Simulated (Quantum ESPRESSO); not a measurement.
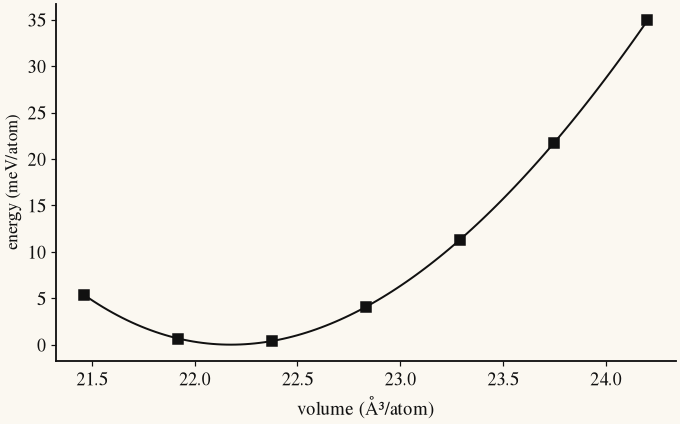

Plotted: energy against volume.

Calculation (Quantum ESPRESSO 7.5): plane-wave DFT, no spin polarisation; energies at scaled volumes of the given cell, shape and fractions fixed, counted from the fit's minimum, third-order Birch-Murnaghan fit. Level: LDA.

Question: For which of these solids was it computed?
A. Ge, P6_3/mmc (No. 194)
B. PtSe₂, P-3m1 (No. 164)
C. Ir, P6_3/mmc (No. 194)

Answer: A, Ge: energy from 0.41 meV/atom to 34.91 meV/atom, V0 22.18 Å³/atom, B0 70.5 GPa. The others give: PtSe₂, energy from 0.13 meV/atom to 31.10 meV/atom, V0 20.19 Å³/atom, B0 136 GPa; Ir, energy from 1 meV/atom to 180 meV/atom, V0 13.92 Å³/atom, B0 401 GPa.

For Ge, limits of the calculation: shape and atomic fractions are frozen while scaling, which makes layered, chain and framework solids too stiff.

For Ir, limits of the calculation: shape and atomic fractions are frozen while scaling, which makes layered, chain and framework solids too stiff.

For PtSe₂, limits of the calculation: spin-orbit coupling left out, heavy elements; shape and atomic fractions are frozen while scaling, which makes layered, chain and framework solids too stiff.

Timing: 3 timed runs behind this (LDA equation of state; inputs of 2 to 4 atoms) took 2.1 to 3.8 min of wall time each, on 2 MPI ranks of various Arm Neoverse and Intel Xeon processors. Launch command: `OMP_NUM_THREADS=1 mpirun -n 2 pw.x -nk 2 -in pw.in > pw.out`. The hosts were shared with other jobs, which can slow a run.
